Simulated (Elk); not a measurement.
Single-point calculation, with input and output: ZrB

The run: single-point calculation of ZrB (Fm-3m, 2 atoms in the cell). Method and program: DFT, PBE, all-electron APW+lo, Dirac cores, scalar-relativistic bands, no spin polarisation (Elk 11.2.3 (patched build)).

The structure derives from an entry of the Crystallography Open Database.

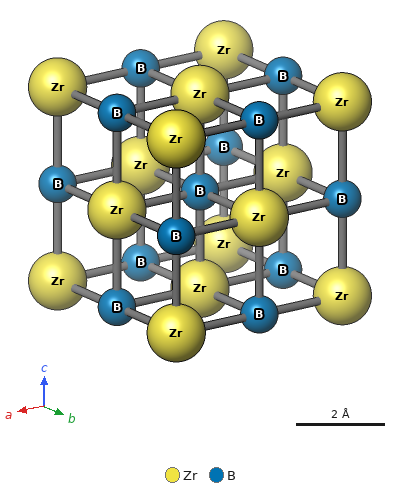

**Figure 1.** The structure as given in the input (ball-and-stick view of the cell 4 times as large as that of the calculation, set on its symmetry axes, seen at an oblique angle). Near neighbours in the crystal (not all of them lie inside the picture): Zr has 6 B at 2.33 Å; B has 6 Zr at 2.33 Å.

### Key numbers

```json
{"quantity": "outcome", "value": "converged"}
{"quantity": "space group (tolerance 0.01 Å)", "value": "Fm-3m (225)"}
{"quantity": "total energy", "value": "−3624.077600 hartree"}
{"quantity": "Fermi energy", "value": "0.379109 hartree"}
{"quantity": "hardware", "value": "1 thread of Intel Xeon (Sapphire Rapids), 64 GiB of memory available, shared host"}
{"quantity": "wall time", "value": "7.7 s"}
{"quantity": "peak memory", "value": "0.05 GiB"}
```

### Remarks

The program warns: core states of species 2 leak from the muffin-tin.

### Input (elk.in)
```
tasks
  0

xctype
  20

rgkmax
  7.0

gmaxvr
  12.0

lmaxapw
  8

lmaxo
  6

lmaxi
  3

nrmtscf
  1.5

nempty
  5

epspot
  1e-06

epsengy
  1e-05

maxscl
  120

lradstp
  4

swidth
  0.003

sppath
  './'

avec
  0.00000000000 4.39361323975 4.39361323975
  4.39361323975 0.00000000000 4.39361323975
  4.39361323975 4.39361323975 0.00000000000

atoms
  2
  'Zr.in'
  1
  0.000000000000 0.000000000000 0.000000000000   0.000 0.000 0.000
  'B.in'
  1
  0.500000000000 0.500000000000 0.500000000000   0.000 0.000 0.000

ngridk
  10 10 10
```

### Species file Zr.in
```
 'Zr'                                       : spsymb
 'zirconium'                                : spname
  -40.0000                                  : spzn
   166291.1793                              : spmass
  0.316228E-06    2.4600    45.9575    600    : rminsp, rmt, rmaxsp, nrmt
  14                                        : nstsp
   1   0   1   2.00000  T                   : nsp, lsp, ksp, occsp, spcore
   2   0   1   2.00000  T
   2   1   1   2.00000  T
   2   1   2   4.00000  T
   3   0   1   2.00000  T
   3   1   1   2.00000  T
   3   1   2   4.00000  T
   3   2   2   4.00000  T
   3   2   3   6.00000  T
   4   0   1   2.00000  F
   4   1   1   2.00000  F
   4   1   2   4.00000  F
   4   2   2   2.00000  F
   5   0   1   2.00000  F
   1                                        : apword
    0.1500   0  F                           : apwe0, apwdm, apwve
   0                                        : nlx
   5                                        : nlorb
   0   2                                    : lorbl, lorbord
    0.1500   0  F                           : lorbe0, lorbdm, lorbve
    0.1500   1  F
   1   2                                    : lorbl, lorbord
    0.1500   0  F                           : lorbe0, lorbdm, lorbve
    0.1500   1  F
   2   2                                    : lorbl, lorbord
    0.1500   0  F                           : lorbe0, lorbdm, lorbve
    0.1500   1  F
   0   2                                    : lorbl, lorbord
    0.1500   0  F                           : lorbe0, lorbdm, lorbve
   -2.0002   0  T
   1   2                                    : lorbl, lorbord
    0.1500   0  F                           : lorbe0, lorbdm, lorbve
   -1.1708   0  T
```

### Species file B.in
```
 'B'                                        : spsymb
 'boron'                                    : spname
  -5.00000                                  : spzn
   19707.24742                              : spmass
  0.894427E-06    1.7000    45.4840    300    : rminsp, rmt, rmaxsp, nrmt
   3                                        : nstsp
   1   0   1   2.00000  T                   : nsp, lsp, ksp, occsp, spcore
   2   0   1   2.00000  F
   2   1   1   1.00000  F
   1                                        : apword
    0.1500   0  F                           : apwe0, apwdm, apwve
   0                                        : nlx
   2                                        : nlorb
   0   2                                    : lorbl, lorbord
    0.1500   0  F                           : lorbe0, lorbdm, lorbve
    0.1500   1  F
   1   2                                    : lorbl, lorbord
    0.1500   0  F                           : lorbe0, lorbdm, lorbve
    0.1500   1  F
```

Launch command:
```bash
OMP_NUM_THREADS=1 elk
```

### Standard output
```
┌─────────────────────────────────┐
│ Elk code version 11.2.3 started │
└─────────────────────────────────┘

Info(readinput): the functional depends on the density's gradient
 twice the muffin-tin radial points are taken where nrmtscf is not given

┌──────────────────┐
│ Current task : 0 │
└──────────────────┘

Warning(gndstate): core states of species 2 leak from the muffin-tin :   0.1391615134E-03

┌──────────────────┐
│ Elk code stopped │
└──────────────────┘
```

### INFO.OUT (set-up, first and last loops)
```
┌─────────────────────────┐
│ Elk code version 11.2.3 │
└─────────────────────────┘

All units are atomic (Hartree, Bohr, etc.)

┌─────────────────────────────────────────────────┐
│ Ground-state run starting from atomic densities │
└─────────────────────────────────────────────────┘

Lattice vectors :
   0.000000000       4.393613240       4.393613240
   4.393613240       0.000000000       4.393613240
   4.393613240       4.393613240       0.000000000

Reciprocal lattice vectors :
 -0.7150362315      0.7150362315      0.7150362315
  0.7150362315     -0.7150362315      0.7150362315
  0.7150362315      0.7150362315     -0.7150362315

Unit cell volume      :    169.6271903
Brillouin zone volume :    1.462325781

Muffin-tin inner radius fraction :   0.1000000000E-01

Nuclei treated as point charges

Species : 1 (Zr)
 parameters loaded from : Zr.in
 name : zirconium
 nuclear charge    :   -40.00000000
 electronic charge :    40.00000000
 atomic mass :    166291.1793
 muffin-tin radius :    2.460000000
 number of radial points in muffin-tin :    897
 inner part over the whole radius :   0.9568628675E-02
 number on inner part of muffin-tin    :    641
 approximate nuclear radius :   0.8202877663E-04
 number of mesh points to nuclear radius :    329
 atomic positions (lattice), magnetic fields (Cartesian) :
  1 :   0.00000000  0.00000000  0.00000000    0.00000000  0.00000000  0.00000000

Species : 2 (B)
 parameters loaded from : B.in
 name : boron
 nuclear charge    :   -5.000000000
 electronic charge :    5.000000000
 atomic mass :    19707.24742
 muffin-tin radius :    1.700000000
 number of radial points in muffin-tin :    449
 inner part over the whole radius :   0.9612004714E-02
 number on inner part of muffin-tin    :    309
 approximate nuclear radius :   0.4534157419E-04
 number of mesh points to nuclear radius :    132
 atomic positions (lattice), magnetic fields (Cartesian) :
  1 :   0.50000000  0.50000000  0.50000000    0.00000000  0.00000000  0.00000000

Total number of atoms per unit cell :    2
Total muffin-tin volume :    82.93777797
 ratio of muffin-tin to unit cell volume :   0.4889415302

Spin treatment :
 spin-unpolarised

Number of Bravais lattice symmetries :   48
Number of crystal symmetries         :   48
Crystal has inversion symmetry
Real symmetric eigensolver will be used

k-point grid :     10    10    10
k-point offset :    0.000000000       0.000000000       0.000000000
k-point set is reduced with full crystal symmetry group
Total number of k-points :       47

Muffin-tin radius times maximum |G+k| :    7.000000000
 using average radius
Maximum |G+k| for APW functions       :    3.365384615
Maximum (1/2)|G+k|²                   :    5.662906805
Maximum |G| for potential and density :    12.00000000
Constant for pseudocharge density :    7
 order of it for each species :   14  14
 order of it for pair densities of each species (exact exchange by exxq0 0: 14) :   14   5
Radial integration step length :    4

G-vector grid sizes :     24    24    24
Number of G-vectors :     4957

Maximum angular momentum used for
 APW functions            :    8
 outer part of muffin-tin :    6
 inner part of muffin-tin :    3

Total nuclear charge    :   -45.00000000
Total core charge       :    30.00000000
Total valence charge    :    15.00000000
Total excess charge     :    0.000000000
Total electronic charge :    45.00000000

Effective Wigner radius, rₛ :   0.9654536937

Number of empty states         :     10
Total number of valence states :     18
Total number of core states    :     30

Third-order local-orbitals added for an l without core states : T
Total number of local-orbitals :     20

Exchange-correlation functional :     20     0     0
 Perdew-Burke-Ernzerhof, Phys. Rev. Lett. 77, 3865 (1996)
 gradient requirement :    1
 generalised gradient approximation (GGA)

Smearing type :    3
 Fermi-Dirac
Smearing width :   0.3000000000E-02
Effective electronic temperature (K) :    947.3250744

Mixing type :    3
 Broyden mixing, J. Phys. A: Math. Gen. 17, L317 (1984)

Kohn-Sham potential initialised from atomic data

┌──────────────────────────────┐
│ Self-consistent loop started │
└──────────────────────────────┘

┌─────────────────┐
│ Loop number : 1 │
└─────────────────┘

Energies :
 Fermi                       :     0.23404882380298
 sum of occupied eigenvalues :     -2141.3542405175
 electron kinetic            :      3742.5588831806
 core electron kinetic       :      3672.3097173288
 Coulomb                     :     -7248.6545449625
 Coulomb potential           :     -5730.0960551016
 nuclear-nuclear             :     -448.73622962776
 electron-nuclear            :     -7879.4840320153
 Hartree                     :      1079.5657166805
 Madelung                    :     -4383.6065174117
 xc potential                :     -153.81706859653
 exchange                    :     -116.22730027148
 correlation                 :     -2.2350467262149
 electron entropic           :    -0.85345717443260E-03
 total energy                :     -3624.5588622368

Charges :
 core                        :    30.00000000
 valence                     :    15.00000000
 interstitial                :    3.281579014
 muffin-tins (core leakage)
  species : 1 (Zr)
   atom 1                    :    37.57891725     (  0.7267495132E-05)
  species : 2 (B)
   atom 1                    :    4.139503740     (  0.1350916105E-03)
 total in muffin-tins        :    41.71842099
 total calculated charge     :    45.00020056
 total charge                :    45.00000000
 error                       :   0.2005574520E-03

┌─────────────────┐
│ Loop number : 2 │
└─────────────────┘

Energies :
 Fermi                       :     0.23558652924539
 sum of occupied eigenvalues :     -2141.3536334683
 electron kinetic            :      3742.4490957789
 core electron kinetic       :      3672.1946437652
 Coulomb                     :     -7248.6961919991
 Coulomb potential           :     -5730.0398864252
 nuclear-nuclear             :     -448.73622962776
 electron-nuclear            :     -7879.6257656554
 Hartree                     :      1079.6658032841
 Madelung                    :     -4383.6762487864
 xc potential                :     -153.76284282198
 exchange                    :     -116.22883087855
 correlation                 :     -2.2352831038611
 electron entropic           :    -0.85400742796831E-03
 total energy                :     -3624.7120642100

Charges :
 core                        :    30.00000000
 valence                     :    15.00000000
 interstitial                :    3.282315708
 muffin-tins (core leakage)
  species : 1 (Zr)
   atom 1                    :    37.58622874     (  0.7256270191E-05)
  species : 2 (B)
   atom 1                    :    4.131455552     (  0.1352342698E-03)
 total in muffin-tins        :    41.71768429
 total calculated charge     :    45.00020073
 total charge                :    45.00000000
 error                       :   0.2007304583E-03

RMS change in Kohn-Sham potential (target) :    2.682666928     (  0.1000000000E-05)
Absolute change in total energy (target)   :   0.1532019731     (  0.1000000000E-04)

[... loops left out ...]

┌──────────────────┐
│ Loop number : 15 │
└──────────────────┘

Energies :
 Fermi                       :     0.37910931454147
 sum of occupied eigenvalues :     -2137.2051966645
 electron kinetic            :      3744.3077934658
 core electron kinetic       :      3671.9328088920
 Coulomb                     :     -7249.8479635136
 Coulomb potential           :     -5727.1295416285
 nuclear-nuclear             :     -448.73622962776
 electron-nuclear            :     -7884.9671271929
 Hartree                     :      1083.8553933071
 Madelung                    :     -4386.2831926994
 xc potential                :     -154.38344850187
 exchange                    :     -116.29193806713
 correlation                 :     -2.2446405856947
 electron entropic           :    -0.85107601716528E-03
 total energy                :     -3624.0775997766

Charges :
 core                        :    30.00000000
 valence                     :    15.00000000
 interstitial                :    3.283363436
 muffin-tins (core leakage)
  species : 1 (Zr)
   atom 1                    :    37.92149904     (  0.6886554690E-05)
  species : 2 (B)
   atom 1                    :    3.795137525     (  0.1391615167E-03)
 total in muffin-tins        :    41.71663656
 total calculated charge     :    45.00017667
 total charge                :    45.00000000
 error                       :   0.1766659100E-03

RMS change in Kohn-Sham potential (target) :   0.9365530506E-07 (  0.1000000000E-05)
Absolute change in total energy (target)   :   0.7256878234E-05 (  0.1000000000E-04)

Convergence targets achieved

┌──────────────────┐
│ Loop number : 16 │
└──────────────────┘

Energies :
 Fermi                       :     0.37910931218691
 sum of occupied eigenvalues :     -2137.2051969380
 electron kinetic            :      3744.3077931746
 core electron kinetic       :      3671.9328086436
 Coulomb                     :     -7249.8479635714
 Coulomb potential           :     -5727.1295415976
 nuclear-nuclear             :     -448.73622962776
 electron-nuclear            :     -7884.9671273364
 Hartree                     :      1083.8553933927
 Madelung                    :     -4386.2831927726
 xc potential                :     -154.38344851509
 exchange                    :     -116.29193807145
 correlation                 :     -2.2446405854399
 electron entropic           :    -0.85107601369769E-03
 total energy                :     -3624.0776001297

Charges :
 core                        :    30.00000000
 valence                     :    15.00000000
 interstitial                :    3.283363437
 muffin-tins (core leakage)
  species : 1 (Zr)
   atom 1                    :    37.92149904     (  0.6886557081E-05)
  species : 2 (B)
   atom 1                    :    3.795137522     (  0.1391615134E-03)
 total in muffin-tins        :    41.71663656
 total calculated charge     :    45.00017667
 total charge                :    45.00000000
 error                       :   0.1766658374E-03

┌──────────────────────────────┐
│ Self-consistent loop stopped │
└──────────────────────────────┘

Warning : core states of species 2 leak from the muffin-tin :   0.1391615134E-03

Wrote STATE.OUT
```

### File EVALCORE.OUT
```
Species :    1 (Zr), atom :    1
 n =  1, l =  0, k =  1 :   -654.0948925
 n =  2, l =  0, k =  1 :   -90.02969864
 n =  2, l =  1, k =  1 :   -82.35334323
 n =  2, l =  1, k =  2 :   -79.19810597
 n =  3, l =  0, k =  1 :   -14.18787751
 n =  3, l =  1, k =  1 :   -11.33056896
 n =  3, l =  1, k =  2 :   -10.82831623
 n =  3, l =  2, k =  2 :   -5.792436975
 n =  3, l =  2, k =  3 :   -5.700698131

Species :    2 (B), atom :    1
 n =  1, l =  0, k =  1 :   -5.923890282
```

### File LINENGY.OUT
```
Species : 1 (Zr), atom : 1
 APW functions :
  l = 0, energy derivative = 0 :   0.1500000000
  l = 1, energy derivative = 0 :   0.1500000000
  l = 2, energy derivative = 0 :   0.1500000000
  l = 3, energy derivative = 0 :   0.1500000000
  l = 4, energy derivative = 0 :   0.1500000000
  l = 5, energy derivative = 0 :   0.1500000000
  l = 6, energy derivative = 0 :   0.1500000000
  l = 7, energy derivative = 0 :   0.1500000000
  l = 8, energy derivative = 0 :   0.1500000000
 local-orbital functions :
  l.o. = 1, l = 0, energy derivative = 0 :   0.1500000000
  l.o. = 1, l = 0, energy derivative = 1 :   0.1500000000
  l.o. = 2, l = 1, energy derivative = 0 :   0.1500000000
  l.o. = 2, l = 1, energy derivative = 1 :   0.1500000000
  l.o. = 3, l = 2, energy derivative = 0 :   0.1500000000
  l.o. = 3, l = 2, energy derivative = 1 :   0.1500000000
  l.o. = 4, l = 0, energy derivative = 0 :   0.1500000000
  l.o. = 4, l = 0, energy derivative = 0 :   -1.332755324
  l.o. = 5, l = 1, energy derivative = 0 :   0.1500000000
  l.o. = 5, l = 1, energy derivative = 0 :  -0.5146824290

Species : 2 (B), atom : 1
 APW functions :
  l = 0, energy derivative = 0 :   0.1500000000
  l = 1, energy derivative = 0 :   0.1500000000
  l = 2, energy derivative = 0 :   0.1500000000
  l = 3, energy derivative = 0 :   0.1500000000
  l = 4, energy derivative = 0 :   0.1500000000
  l = 5, energy derivative = 0 :   0.1500000000
  l = 6, energy derivative = 0 :   0.1500000000
  l = 7, energy derivative = 0 :   0.1500000000
  l = 8, energy derivative = 0 :   0.1500000000
 local-orbital functions :
  l.o. = 1, l = 0, energy derivative = 0 :   0.1500000000
  l.o. = 1, l = 0, energy derivative = 1 :   0.1500000000
  l.o. = 2, l = 1, energy derivative = 0 :   0.1500000000
  l.o. = 2, l = 1, energy derivative = 1 :   0.1500000000
  l.o. = 3, l = 1, energy derivative = 0 :   0.1500000000
  l.o. = 3, l = 1, energy derivative = 1 :   0.1500000000
  l.o. = 3, l = 1, energy derivative = 2 :   0.1500000000
```

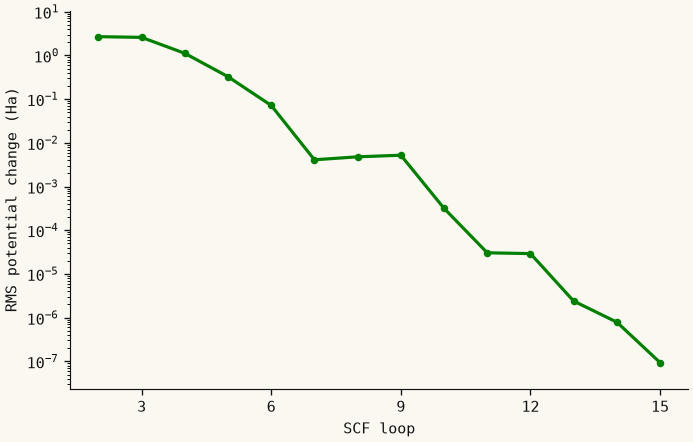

**Figure 2.** Convergence of the self-consistent field: RMS potential change against the SCF loop. The residual falls almost steadily, with no more than small rises.
